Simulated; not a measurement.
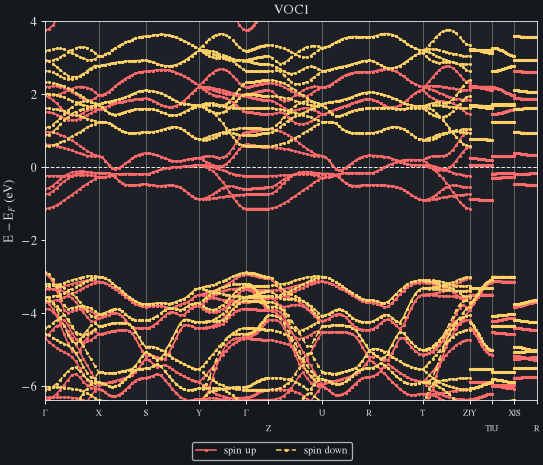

Band structure of VOCl, space group Pmmn (No. 59), 6 atoms in the cell (a = 3.30 Å, b = 3.78 Å, c = 7.91 Å, α = 90.00°, β = 90.00°, γ = 90.00°). Method: LDA, built-in PAW, collinear spin, ferromagnetic start, no spin-orbit coupling, 7×6×3 k mesh, 420 eV cutoff, Fermi-Dirac smearing of 0.05 eV. Energies are counted from the Fermi level.

A half-metal: spin-up bands cross the Fermi level, while the spin-down bands leave a gap of 3.46 eV along the path around it. The cell's moment is 4.0 μB, a whole number as a half-metal requires. At Γ the nearest levels lie 0.23 eV below and 0.58 eV above the Fermi level.

The run ends ferromagnetic, with 4.00 μB a cell. Semilocal functionals often make such compounds metallic where correlation or magnetic order opens a gap, which also shifts bond lengths. The magnetic state is the one that this start led to; another may lie lower. The PAW data sets were made with another functional. The cell is at −7 GPa in this functional. In reduced coordinates of the cell that was run, X is (0.5, 0, 0), S is (0.5, 0.5, 0), Y is (0, 0.5, 0), Z is (0, 0, 0.5), U is (0.5, 0, 0.5), R is (0.5, 0.5, 0.5) and T is (0, 0.5, 0.5).

A run of the LDA band structure behind this (6 atoms in its input) took 49 s of wall time on one thread of Intel Xeon at 2.3 GHz, with a peak memory of 0.81 GiB. Command: `dft run input.yaml --threads 1 --pin off --max-ram 3584MiB --backend cpu --events-out ev --progress --plain --runs-dir out`. The host was shared with other jobs. The program was a development build.
